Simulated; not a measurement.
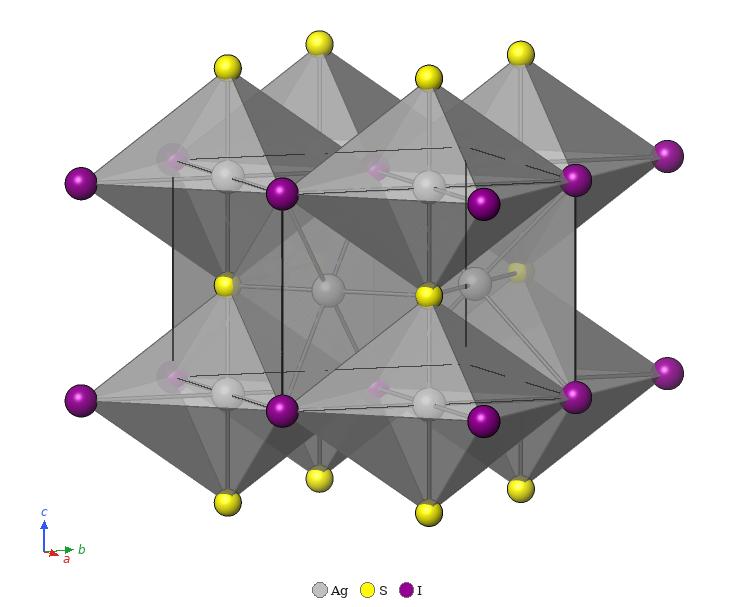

A polyhedral rendering, viewed slightly off an axis. The conventional unit cell is drawn as a box. A few atoms beyond the faces are included.

Ag₃SI, space group Cmmm (No. 65), a = 6.907 Å, b = 7.122 Å, c = 4.960 Å, α = 90.00°, β = 90.00°, γ = 90.00°. The initial geometry was a structure as deposited in the Crystallography Open Database. The cell was then strained or its atoms displaced on purpose. It was run through an electronic-structure code as a DFT input.

This one geometry was computed with an electronic-structure code (DFT, plane waves, PAW) at three levels of theory: PBE, HSE06 and r2SCAN. It was relaxed with r2SCAN and then strained.

How does the band gap change with the level of theory?

PBE: a gap of 0.66 eV, indirect; r2SCAN: a gap of 1.15 eV, indirect; HSE06: a gap of 1.68 eV, indirect.

Collect the results in a table.

| level | cutoff (eV) | k-mesh of the run's cell | gap (eV) | pressure (GPa) |
| --- | --- | --- | --- | --- |
| PBE | 420 | 6×6×6 | 0.66 | 0.9 |
| HSE06 | 420 | 4×4×4 | 1.68 | 0.9 |
| r2SCAN | 500 | 6×6×6 | 1.15 | 0.0 |

Gaps are taken on the k-mesh or band path of each run.

Wall times with 5 atoms in the input: PBE single point, 5.9 s; r2SCAN single point, 15 s; HSE06 single point, 81 s. They ran on 4 threads of Arm Neoverse V1. Each time covers all that its run computed. The hosts were shared with other jobs. The program was a development build.
